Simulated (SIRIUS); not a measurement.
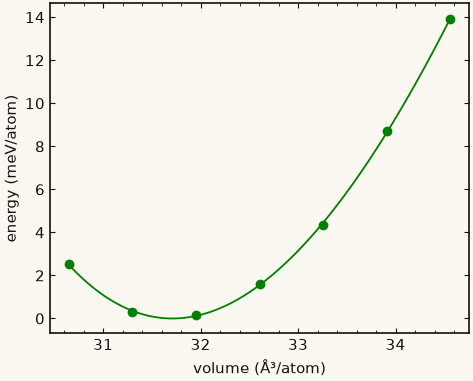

Method: all-electron LAPW DFT, no spin polarisation; energies at scaled volumes of the given cell, shape and fractions fixed, counted from the fit's minimum, third-order Birch-Murnaghan fit (SIRIUS 7.12.0). Level: PBEsol.

k mesh 6×6×6; occupations Fermi–Dirac; smearing width 0.05 eV; potentials all electron FP LAPW; program settings basis apw+lo standard, gk cutoff 3.41 1/bohr, pw cutoff 20 1/bohr.

Cell as given: a = 5.172 Å, b = 5.172 Å, c = 5.172 Å, α = 60.00°, β = 60.00°, γ = 60.00°; 3 atoms.

Energy against volume for Na₂Te, space group Fm-3m (No. 225).

A third-order Birch–Murnaghan fit gives V0 = 31.71 Å³/atom, B0 = 20.9 GPa and B′ = 5.3. The energy is 2.51 meV/atom at volume 30.65 Å³/atom and 13.93 meV/atom at 34.56 Å³/atom; the lowest computed point is at volume 31.95 Å³/atom (0.16 meV/atom), and no other minimum shows.

Cost: the PBEsol equation of state behind this (3 atoms in its input) took 11 min of wall time on one thread of Arm Neoverse V1. The host was shared, so the time is rough.
